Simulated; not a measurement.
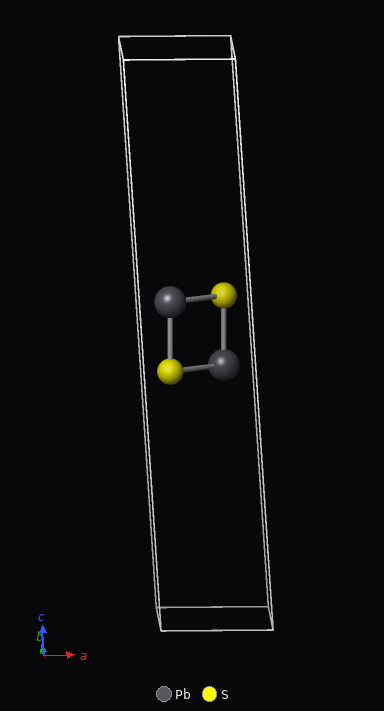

Drawn in the ball-and-stick manner and seen from the side at a slight tilt. The simulation cell is drawn as a box.

PbS, a = 4.19 Å, b = 4.19 Å, c = 22.26 Å, α = 93.80°, β = 93.80°, γ = 90.00°.

The numbers come from an electronic-structure code, DFT, HSE06, plane waves, PAW, using cutoff 420 eV, k-points on a 4×4×2 grid, no spin polarisation.

**What does the calculation say: metal or gapped?**

A semiconductor at this level, with a gap of 2.35 eV, indirect, though the smallest direct gap is only 5 meV larger.

Provenance: a structure listed in the Materials Project. Earlier steps of the study may have refined or changed the cell and positions. It was the input of a calculation with the program.

Timing: the HSE06 single point behind this (4 atoms in its input) took 13 min of wall time on 2 threads of Arm Neoverse V1, with a peak memory of 1.7 GiB. The host was shared, so the time is rough. The program was a development build.
